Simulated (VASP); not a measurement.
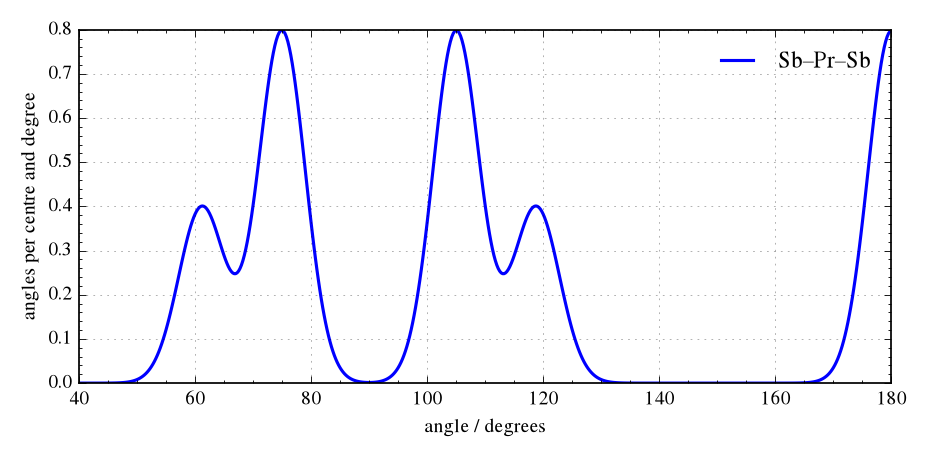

Bond-angle distributions computed from the structure of PrSb; each angle is a Gaussian of σ = 4.0°. Bonds counted: Pr–Sb up to 4.17 Å. Basis of the simulation: a cell listed in the Materials Project, as set up for an electronic-structure calculation.

Where do the angles cluster?

Answer. Sb–Pr–Sb: 61° (4 per centre); 75° (8 per centre); 105° (8 per centre); 119° (4 per centre); 180° (4 per centre)

The structure has space group P4/mmm (No. 123); other forms of this composition would give other results.

The PBE single point behind this (2 atoms in its input) needed 2.2 min on one MPI rank of Intel Xeon Platinum 8559C (Emerald Rapids). The host was shared with other jobs, which can slow a run.
